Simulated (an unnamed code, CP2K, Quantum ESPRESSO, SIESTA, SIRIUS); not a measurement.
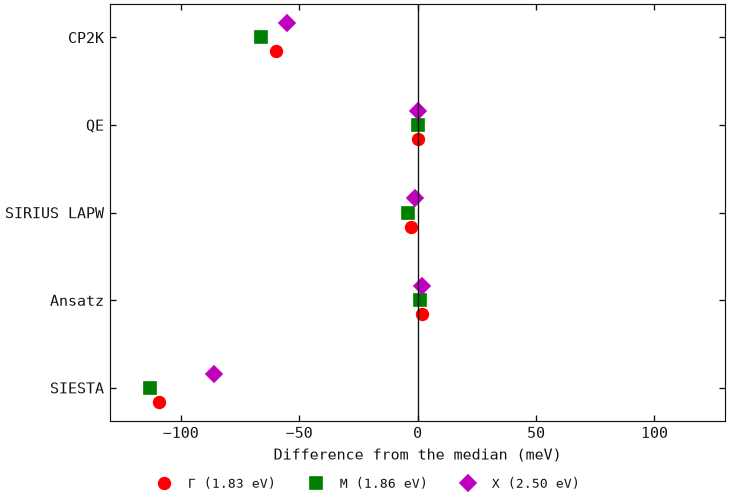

Lowest conduction level at each named k point, counted from the valence-band top at Γ, for rutile TiO2, space group P4_2/mnm, 6 atoms in the cell; a = 4.600 Å, c = 2.959 Å (tetragonal axes). Five programs ran PBEsol (no spin polarisation, no spin-orbit coupling) on the same cell and 6×6×9 k mesh. The plot shows each result less the median of the plane-wave and all-electron runs, which the legend gives.

What spread should one expect between these programs?

The plane-wave and all-electron programs (unnamed code, Quantum ESPRESSO and SIRIUS LAPW) agree within 6 meV at these points. SIESTA departs by up to −113 meV (at M) and CP2K departs by up to −66 meV (at M).

| program | kind | valence electrons | Γ (eV) | M (eV) | X (eV) |
| --- | --- | --- | --- | --- | --- |
| SIESTA | local basis | 48 | 1.720 | 1.752 | 2.410 |
| unnamed code | plane waves | 48 | 1.831 | 1.866 | 2.498 |
| SIRIUS LAPW | all-electron | – | 1.826 | 1.861 | 2.495 |
| Quantum ESPRESSO | plane waves | 48 | 1.829 | 1.865 | 2.496 |
| CP2K | local basis | 48 | 1.769 | 1.799 | 2.441 |

Settings. PseudoDojo 0.4 standard (PBEsol files), Fermi-Dirac smearing of 0.05 eV (SIESTA 5.4.2). Unnamed-code PAW, 420 eV cutoff, Fermi-Dirac smearing of 0.05 eV (unnamed code). all-electron FP-LAPW, Fermi-Dirac smearing of 0.05 eV (SIRIUS). GBRV 1.5 PBEsol, 612 eV cutoff, Fermi-Dirac smearing of 0.05 eV (Quantum ESPRESSO). POTENTIAL_UZH Ti GTH-PBE-q12, O GTH-PBE-q6; TZVP-MOLOPT-PBE-GTH basis, Fermi-Dirac smearing of 0.05 eV (CP2K).

LDA, GGA and most meta-GGA functionals understate gaps. The cell is a database's computed one. SIESTA and CP2K: the basis of atomic orbitals isn't converged, which shifts gaps and empty levels. The unnamed code: the PAW data sets were made with another functional. CP2K: the potentials were made for another functional.

Wall-clock times with 6 atoms in the input: PBEsol band structure in the unnamed code, 13 s on 2 threads. The hosts were shared with other jobs. The unnamed code was a development build. The version of Quantum ESPRESSO was 7.5.
